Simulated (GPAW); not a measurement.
Consider LiF.

Input file:

```
from ase import Atoms
from ase.dft.bandgap import bandgap
from ase.io import write
from ase.units import Bohr, GPa
from gpaw import GPAW, PW
from gpaw.elf import elf_from_dft_calculation

atoms = Atoms(['F', 'Li'],
              cell=[[2.559533, 0.0, 0.0],
                    [0.0, 2.559533, 0.0],
                    [0.0, 0.0, 2.559533]],
              scaled_positions=[[0.5, 0.5, 0.5],
                                [0.0, 0.0, 0.0]],
              pbc=True)

calc = GPAW(mode=PW(800),
            xc='PBE',
            kpts={'size': (10, 10, 10), 'gamma': True},
            occupations={'name': 'fermi-dirac', 'width': 0.05},
            nbands=11,
            convergence={'density': 1e-05, 'energy': 1e-05},
            maxiter=150,
            txt='gpaw.txt')
atoms.calc = calc
energy = atoms.get_potential_energy()
forces = atoms.get_forces()
stress = atoms.get_stress()
calc.write('gs.gpw')
write('result.traj', atoms)
print(f'Energy: {energy:.6f} eV')
print('Forces (eV/A):')
print(forces.round(4))
print('Stress (GPa):', (stress / GPa).round(3))
print('Fermi level:', round(calc.get_fermi_level(), 4), 'eV')
print(f'Gap: {bandgap(calc)[0]:.4f} eV, direct: {bandgap(calc, direct=True)[0]:.4f} eV')

# fields on the real-space grid
write('density.cube', atoms, data=calc.get_pseudo_density() * Bohr**3)
write('potential.cube', atoms, data=calc.get_electrostatic_potential())
write('elf.cube', atoms, data=elf_from_dft_calculation(calc).data)
```

Launched as:

```sh
OMP_NUM_THREADS=1 python run.py
```

Below, planes, directions and counts refer to the conventional cell (a = 2.56 Å, b = 2.56 Å, c = 2.56 Å, α = 90.00°, β = 90.00°, γ = 90.00°).

Space group Pm-3m; a cell that goes back to a database of computed crystals (as listed there, or changed since), not necessarily the ambient phase.

These are results of GPAW 26.7.0, Kohn-Sham DFT of a periodic cell, PBE, GPAW PAW data sets (gpaw-data 1.2.1), not measurements.

What will maps of the electron localisation function show?

Li–F (2.22 Å): the ELF is about 0.35 at the midpoint: a largely ionic contact.

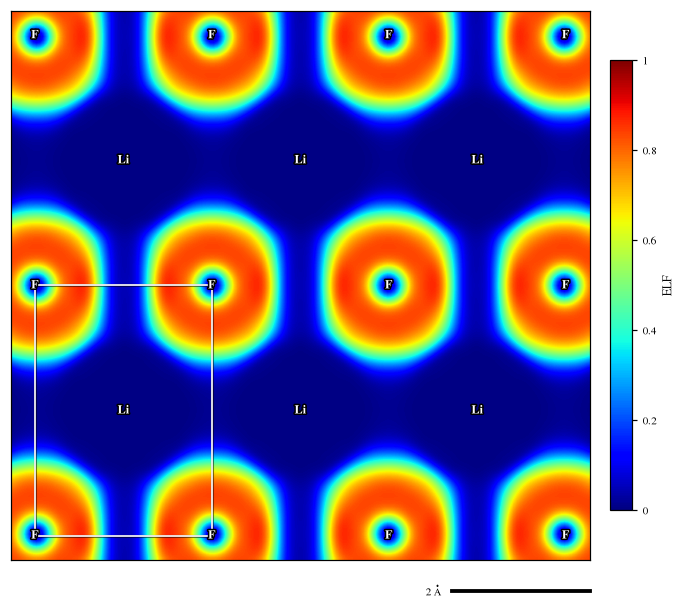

Computed electron localisation function on the (011̄) plane of the conventional cell. 

In a PAW calculation such maps are meaningful between the atoms, not at the nuclei.

Time and hardware: the PBE single point behind this (2 atoms in its input) took 12 s of wall time on one thread of Arm Neoverse V1. The host was shared, so the time is rough.
